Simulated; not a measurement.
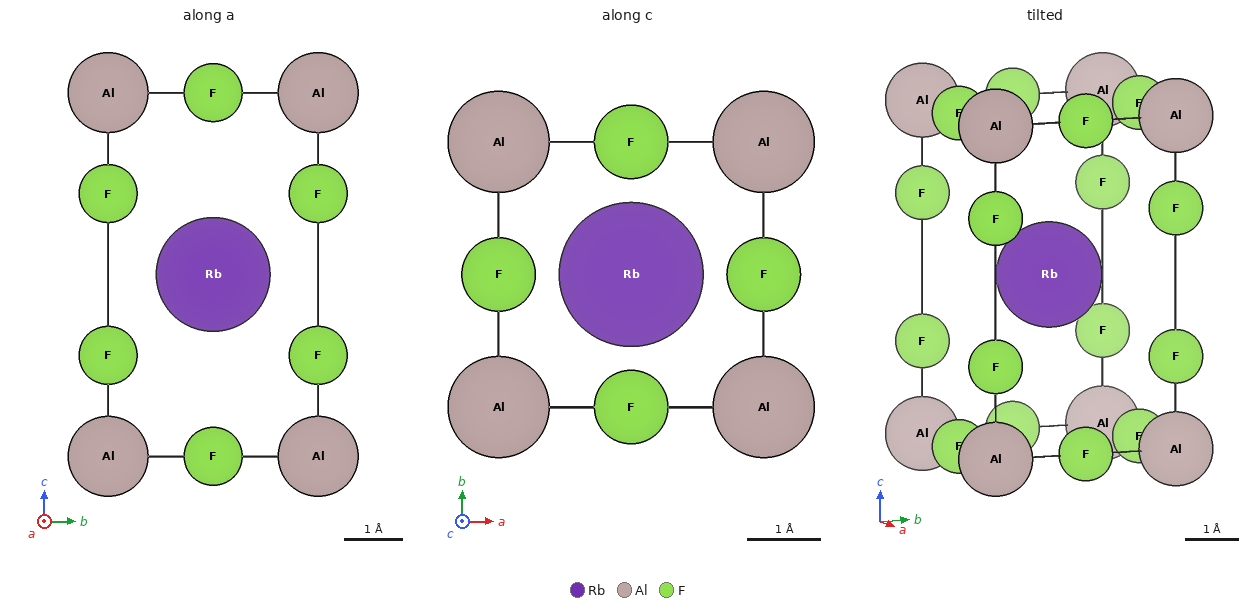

An orthographic spheres-only view of the structure, along the a axis, along the c axis and slightly off an axis. The conventional unit cell is outlined; an atom on or near a face, edge or corner is repeated at each equivalent position.

Which compound is drawn?

Answer. RbAlF$_{4}$. The cell holds 1 Rb, 1 Al, 4 F, counting shared atoms by their share.

What kind of lattice is this?

Answer. Primitive tetragonal.

What space-group symmetry does the structure have?

Answer. P4/mmm (No. 123), with Rb on 1d, Al on 1a, F on 2f and F on 2g.

The cell started as a structure based on an entry of the Crystallography Open Database. It was relaxed at fixed volume with DFT r2SCAN, scalar-relativistic, plane waves, PAW.

Timing: the r2SCAN fixed-volume relaxation behind this (6 atoms in its input) took 76 s of wall time on one thread of Intel Xeon at 2.5 GHz (Skylake/Cascade Lake), with a peak memory of 0.56 GiB. The host was shared, and the program was a development build.
